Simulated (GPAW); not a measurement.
# HfRu (Pm-3m) in GPAW: convergence with k mesh, part 2 of 2

GPAW 26.7.0. Earlier steps stand in the parts before.

## 3. With k mesh 3 × 3 × 3

Input file run.py:

```python
import json
import numpy as np
import spglib
from ase.calculators.mixing import SumCalculator
from ase.constraints import FixSymmetry
from ase.filters import FrechetCellFilter
from ase.io import write
from ase.optimize import BFGS
from ase.spacegroup import crystal
from ase.stress import full_3x3_to_voigt_6_stress, voigt_6_to_full_3x3_strain, voigt_6_to_full_3x3_stress
from ase.units import GPa
from dftd3.ase import DFTD3
from gpaw import GPAW, PW

# Hf 1a
# Ru 1b
atoms = crystal(['Hf', 'Ru'],
                basis=[[0.0, 0.0, 0.0],
                       [0.5, 0.5, 0.5]],
                spacegroup=221, setting=1,  # Pm-3m
                cellpar=[3.233, 3.233, 3.233, 90.0, 90.0, 90.0],
                primitive_cell=True)

calc = GPAW(mode=PW(450),
            xc='revPBE',
            kpts={'size': (3, 3, 3), 'gamma': True},
            occupations={'name': 'fermi-dirac', 'width': 0.05},
            setups={'Ru': '8'},
            nbands=-13,
            convergence={'density': 1e-06, 'eigenstates': 1e-09},
            maxiter=150,
            symmetry={'tolerance': 0.001},
            txt='gpaw.txt')
atoms.calc = SumCalculator([calc, DFTD3(method='revpbe', damping='d3op')])
atoms.set_constraint(FixSymmetry(atoms))
BFGS(FrechetCellFilter(atoms), trajectory='relax.traj', logfile='-').run(fmax=0.005, steps=40)
atoms.set_constraint()
energy = atoms.get_potential_energy()
forces = atoms.get_forces()
stress = atoms.get_stress()
calc.write('gs.gpw')
write('result.traj', atoms)
print('Cell:', atoms.cell.cellpar().round(4))
print(atoms.get_scaled_positions().round(5))

gpts = tuple(int(n) for n in calc.get_number_of_grid_points())
cell = atoms.cell[:].T
dataset = spglib.get_symmetry((atoms.cell[:], atoms.get_scaled_positions(), atoms.numbers), symprec=1e-4)
rotations = [cell @ w @ np.linalg.inv(cell) for w in dataset['rotations']]
strains, clamped, relaxed = [], [], []
for v in [0, 3]:
    for e in (-0.005, 0.005):
        voigt = np.zeros(6)
        voigt[v] = e
        F = voigt_6_to_full_3x3_strain(voigt)
        a = atoms.copy()
        a.set_cell(atoms.cell[:] @ F, scale_atoms=True)
        c = GPAW(mode=PW(450),
                 xc='revPBE',
                 kpts={'size': (3, 3, 3), 'gamma': True},
                 occupations={'name': 'fermi-dirac', 'width': 0.05},
                 setups={'Ru': '8'},
                 nbands=-13,
                 convergence={'density': 1e-06, 'eigenstates': 1e-09},
                 maxiter=150,
                 symmetry={'tolerance': 0.001},
                 gpts=gpts,
                 txt=f'strain-{v}{e:+.3f}.txt')
        a.calc = SumCalculator([c, DFTD3(method='revpbe', damping='d3op')])
        s0 = s1 = a.get_stress() - stress
        BFGS(a, logfile=None).run(fmax=0.003, steps=25)
        s1 = a.get_stress() - stress
        print(v, e, 'clamped', (s0 / GPa).round(3), 'relaxed', (s1 / GPa).round(3), flush=True)
        for R in rotations:  # images under the point group
            eps = R @ (F - np.eye(3)) @ R.T
            strains.append(full_3x3_to_voigt_6_stress(eps) * [1, 1, 1, 2, 2, 2])
            for s, rows in ((s0, clamped), (s1, relaxed)):
                rows.append(full_3x3_to_voigt_6_stress(R @ voigt_6_to_full_3x3_stress(s) @ R.T))

C0, C = (np.linalg.lstsq(np.array(strains), np.array(s), rcond=None)[0].T / GPa for s in (clamped, relaxed))
print('Clamped-ion Cij (GPa):')
print(C0.round(1))
print('Relaxed-ion Cij (GPa):')
print(C.round(1))
json.dump({'clamped': C0.tolist(), 'relaxed': C.tolist()}, open('elastic.json', 'w'))
```

Potentials or basis: the program's PAW data sets (release 1.2.1) made for this functional, other valence, pw.

Launch:

```sh
$ OMP_NUM_THREADS=1 python run.py
```

It took 20 s on 1 thread of Arm Neoverse V1, shared host; peak memory 0.18 GiB.

Results:

| Quantity | Value |
| --- | --- |
| Free energy | -18.9936 eV |
| Relaxed volume | 16.92 Å³/atom |
| Relaxed cell | a = 3.234 Å, b = 3.234 Å, c = 3.234 Å, α = 90.00°, β = 90.00°, γ = 90.00° |
| Space group after relaxing | Pm-3m (No. 221) |
| Pressure after relaxing | 0.0 GPa |
| Band gap on the k mesh | 0.98 eV, direct |
| Elastic constants C11, C12, C44 | 470, 88, 76 GPa |
| Voigt bulk modulus | 216 GPa |
| Bulk modulus (Hill) | 216 GPa |
| Shear modulus (Hill) | 111 GPa |
| Young's modulus | 284 GPa |
| Poisson's ratio (from the elastic constants) | 0.28 |
| Dispersion energy per atom | -0.737 eV |

## 4. With k mesh 4 × 4 × 4

run.py, as its differences from that of step 3:

```diff
@@ -25,3 +25,3 @@
             xc='revPBE',
-            kpts={'size': (3, 3, 3), 'gamma': True},
+            kpts={'size': (4, 4, 4), 'gamma': True},
             occupations={'name': 'fermi-dirac', 'width': 0.05},
@@ -59,3 +59,3 @@
                  xc='revPBE',
-                 kpts={'size': (3, 3, 3), 'gamma': True},
+                 kpts={'size': (4, 4, 4), 'gamma': True},
                  occupations={'name': 'fermi-dirac', 'width': 0.05},
```

Launch:

```sh
$ OMP_NUM_THREADS=1 python run.py
```

Run time: 37 s. Hardware: 1 thread of Arm Neoverse V1, shared host; peak memory 0.21 GiB.

The run converged. Its results:

| Item | Value |
| --- | --- |
| Free energy | -18.6526 eV |
| Relaxed volume | 16.92 Å³/atom |
| Relaxed cell | a = 3.234 Å, b = 3.234 Å, c = 3.234 Å, α = 90.00°, β = 90.00°, γ = 90.00° |
| Space group after relaxing | Pm-3m (No. 221) |
| Pressure after relaxing | 0.0 GPa |
| Band gap on the k mesh | none (metal or under the smearing width) |
| Elastic constants C11, C12, C44 | 370, 132, 104 GPa |
| Voigt bulk modulus | 211 GPa |
| Bulk modulus (Hill) | 211 GPa |
| Shear modulus (Hill) | 110 GPa |
| Young's modulus | 280 GPa |
| Poisson's ratio (from the elastic constants) | 0.28 |
| Dispersion energy per atom | -0.737 eV |

## 5. With k mesh 5 × 5 × 5

run.py, as its differences from that of step 4:

```diff
@@ -25,3 +25,3 @@
             xc='revPBE',
-            kpts={'size': (4, 4, 4), 'gamma': True},
+            kpts={'size': (5, 5, 5), 'gamma': True},
             occupations={'name': 'fermi-dirac', 'width': 0.05},
@@ -59,3 +59,3 @@
                  xc='revPBE',
-                 kpts={'size': (4, 4, 4), 'gamma': True},
+                 kpts={'size': (5, 5, 5), 'gamma': True},
                  occupations={'name': 'fermi-dirac', 'width': 0.05},
```

Launch:

```sh
$ OMP_NUM_THREADS=1 python run.py
```

It took 41 s on 1 thread of Arm Neoverse V1, shared host; peak memory 0.2 GiB.

The run converged. Its results:

```
Free energy                                  : -18.8320 eV
Relaxed volume                               : 16.82 Å³/atom
Relaxed cell                                 : a = 3.228 Å, b = 3.228 Å, c = 3.228 Å, α = 90.00°, β = 90.00°, γ = 90.00°
Space group after relaxing                   : Pm-3m (No. 221)
Pressure after relaxing                      : 0.0 GPa
Band gap on the k mesh                       : none (metal or under the smearing width)
Elastic constants C11, C12, C44              : 362, 125, 79 GPa
Voigt bulk modulus                           : 204 GPa
Bulk modulus (Hill)                          : 204 GPa
Shear modulus (Hill)                         : 93 GPa
Young's modulus                              : 242 GPa
Poisson's ratio (from the elastic constants) : 0.30
Dispersion energy per atom                   : -0.742 eV
```

## 6. With k mesh 6 × 6 × 6

run.py, as its differences from that of step 5:

```diff
@@ -25,3 +25,3 @@
             xc='revPBE',
-            kpts={'size': (5, 5, 5), 'gamma': True},
+            kpts={'size': (6, 6, 6), 'gamma': True},
             occupations={'name': 'fermi-dirac', 'width': 0.05},
@@ -59,3 +59,3 @@
                  xc='revPBE',
-                 kpts={'size': (5, 5, 5), 'gamma': True},
+                 kpts={'size': (6, 6, 6), 'gamma': True},
                  occupations={'name': 'fermi-dirac', 'width': 0.05},
```

Potentials or basis: the program's PAW data sets (release 1.2.1) made for this functional, other valence, pw.

Launch:

```sh
$ OMP_NUM_THREADS=1 python run.py
```

It took 74 s on 1 thread of Arm Neoverse V1, shared host; peak memory 0.25 GiB.

The run converged. Its results:

* Free energy: -18.7252 eV
* Relaxed volume: 16.91 Å³/atom
* Relaxed cell: a = 3.234 Å, b = 3.234 Å, c = 3.234 Å, α = 90.00°, β = 90.00°, γ = 90.00°
* Space group after relaxing: Pm-3m (No. 221)
* Pressure after relaxing: 0.0 GPa
* Band gap on the k mesh: none (metal or under the smearing width)
* Elastic constants C11, C12, C44: 352, 134, 89 GPa
* Voigt bulk modulus: 206 GPa
* Bulk modulus (Hill): 206 GPa
* Shear modulus (Hill): 96 GPa
* Young's modulus: 250 GPa
* Poisson's ratio (from the elastic constants): 0.30
* Dispersion energy per atom: -0.738 eV

## 7. With k mesh 7 × 7 × 7

run.py, as its differences from that of step 6:

```diff
@@ -25,3 +25,3 @@
             xc='revPBE',
-            kpts={'size': (6, 6, 6), 'gamma': True},
+            kpts={'size': (7, 7, 7), 'gamma': True},
             occupations={'name': 'fermi-dirac', 'width': 0.05},
@@ -59,3 +59,3 @@
                  xc='revPBE',
-                 kpts={'size': (6, 6, 6), 'gamma': True},
+                 kpts={'size': (7, 7, 7), 'gamma': True},
                  occupations={'name': 'fermi-dirac', 'width': 0.05},
```

Launch:

```sh
$ OMP_NUM_THREADS=1 python run.py
```

Wall time 68 s (1 thread of Arm Neoverse V1, shared host); peak memory 0.23 GiB.

Results (log left out):

- Free energy: -18.7899 eV
- Pressure after relaxing: 0.0 GPa
- Band gap on the k mesh: none (metal or under the smearing width)
- Elastic constants C11, C12, C44: 386, 119, 87 GPa
- Voigt bulk modulus: 208 GPa
- Bulk modulus (Hill): 208 GPa
- Shear modulus (Hill): 104 GPa
- Young's modulus: 267 GPa
- Poisson's ratio (from the elastic constants): 0.29
- Dispersion energy per atom: -0.738 eV

## 8. With k mesh 9 × 9 × 9

run.py, as its differences from that of step 7:

```diff
@@ -25,3 +25,3 @@
             xc='revPBE',
-            kpts={'size': (7, 7, 7), 'gamma': True},
+            kpts={'size': (9, 9, 9), 'gamma': True},
             occupations={'name': 'fermi-dirac', 'width': 0.05},
@@ -59,3 +59,3 @@
                  xc='revPBE',
-                 kpts={'size': (7, 7, 7), 'gamma': True},
+                 kpts={'size': (9, 9, 9), 'gamma': True},
                  occupations={'name': 'fermi-dirac', 'width': 0.05},
```

Launch:

```sh
$ OMP_NUM_THREADS=1 python run.py
```

Run time: 2.3 min. Hardware: 1 thread of Arm Neoverse V1, shared host; peak memory 0.29 GiB.

It converged, with:

- Free energy: -18.7797 eV
- Relaxed volume: 16.86 Å³/atom
- Relaxed cell: a = 3.230 Å, b = 3.230 Å, c = 3.230 Å, α = 90.00°, β = 90.00°, γ = 90.00°
- Space group after relaxing: Pm-3m (No. 221)
- Pressure after relaxing: 0.0 GPa
- Band gap on the k mesh: none (metal or under the smearing width)
- Elastic constants C11, C12, C44: 384, 119, 88 GPa
- Voigt bulk modulus: 207 GPa
- Bulk modulus (Hill): 207 GPa
- Shear modulus (Hill): 104 GPa
- Young's modulus: 267 GPa
- Poisson's ratio (from the elastic constants): 0.29
- Dispersion energy per atom: -0.740 eV

## 9. The series at a glance

| k mesh | energy less the tightest run, at zero smearing (meV/atom) | gap on the mesh (eV) | SCF cycles | CPU time (s) | peak memory (GiB) |
| --- | --- | --- | --- | --- | --- |
| 2 × 2 × 2 | 809.77 | 0.000 | 15 | 25 | 0.19 |
| 3 × 3 × 3 | -107.73 | 0.985 | 11 | 20 | 0.18 |
| 4 × 4 × 4 | 65.25 | 0.000 | 11 | 37 | 0.21 |
| 5 × 5 × 5 | -24.95 | 0.000 | 11 | 41 | 0.2 |
| 6 × 6 × 6 | 28.40 | 0.000 | 12 | 74 | 0.25 |
| 7 × 7 × 7 | -4.92 | 0.000 | 11 | 68 | 0.23 |
| 9 × 9 × 9 | 0.00 | 0.000 | 11 | 140 | 0.29 |

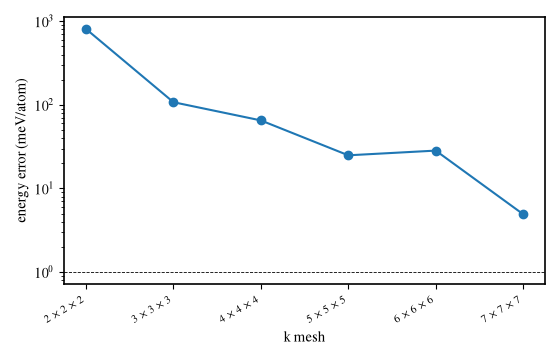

Size of the energy error against the tightest run, which is left out; errors under 0.01 meV/atom are drawn at 0.01, and the dashed line marks 1 meV/atom.

Against the tightest run, the gap on the mesh stays within 0.01 eV from 4 × 4 × 4 on. Not settled before the last step: the energy (to 1 meV/atom). Meshes of other sizes hit other points, so gaps and Fermi surfaces needn't settle smoothly. The tightest run that finished is the yardstick and may itself not be fully converged.

Caveats: the cutoff is short for stress and forces, so pressures can be off by a GPa or more; the density grid can change from cell to cell, which puts small steps into energies and stress; elastic constants of metals need much finer meshes, so these are rough.
